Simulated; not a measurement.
Input

```
crystal:
  lattice:
    - [0.0, 2.5321097287, 2.5321097287]
    - [2.5321097287, 0.0, 2.5321097287]
    - [2.5321097287, 2.5321097287, 0.0]
  atoms:
    - { symbol: Zr, position: [-0.0069540799, 0.0069540799, 0.0069540799] }
    - { symbol: O, position: [0.2598731898, 0.2202224595, 0.2401268102] }
    - { symbol: O, position: [0.7797775405, 0.7401268102, 0.7202224595] }
basis:
  ecutwfc: 520.0
kpoints:
  mp_grid: { grid: [8, 8, 8] }
hamiltonian:
  xc: pbesol
  pseudopotentials: { kind: paw, paw: { folder: soft_1 } }
scf:
  occupations: { method: gaussian, width: 0.05 }
output:
  forces: true
  stress: true
  eigenvalues: true
  write_density: true
  write_potential: true
  elf: true
  volumetric_format: npy
```

Run with:

```sh
dft run input.yaml --threads 1 --pin off --max-ram 2048MiB --backend cpu --events-out ev --progress --plain --runs-dir out
```

Below, planes, directions and counts refer to the conventional cell (a = 5.06 Å, b = 5.06 Å, c = 3.58 Å, α = 90.00°, β = 135.00°, γ = 90.00°).

Space group Cm; not relaxed (largest force 1.1 eV/Å); computed pressure about 3 GPa in this cell; PAW files of the earlier set (soft_1).

These are results of an electronic-structure code, DFT PBEsol, scalar-relativistic, plane waves, PAW, not measurements.

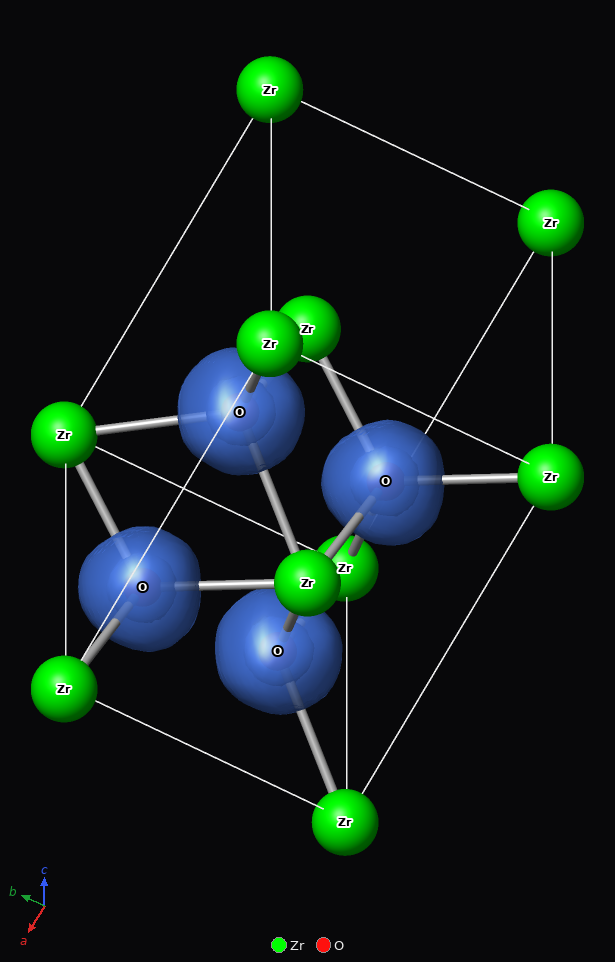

ZrO₂. Isosurface of the electron localisation function at 0.75 (blue), seen at an oblique angle. Only the valence region is drawn (cores and ρ < 0.01 e/Å³ removed). Sticks mark near contacts.

In a PAW calculation such maps are meaningful between the atoms, not at the nuclei.

Q: What do the ELF domains correspond to?

A: The ELF exceeds this value in four regions wrapped around O (the valence shell of each), counted in one cell of 6 atoms. Any copies at cell faces, edges or corners count once. Profiles from the grid: Zr–O (2.09 Å): the ELF peaks at about 0.85 in the valence shell of O, 0.6 Å from its nucleus, and drops to about 0.25 between the two atoms (no shared electron pair shows on this line). Zr–O (2.15 Å): the ELF peaks at about 0.85 in the valence shell of O, 0.6 Å from its nucleus, and drops to about 0.20 between the two atoms (no shared electron pair shows on this line).

Q: Does the calculation make it a metal, or give it a gap?

A: It is gapped, with a Kohn–Sham gap of 3.3 eV at the computed k-points (the band edges may lie off the mesh, which would make the gap smaller).

The PBEsol single point behind this (3 atoms in its input) took 24 s (wall time) on one thread of Arm Neoverse N1, with a peak memory of 0.38 GiB. The host was shared with other jobs. The program was a development build.
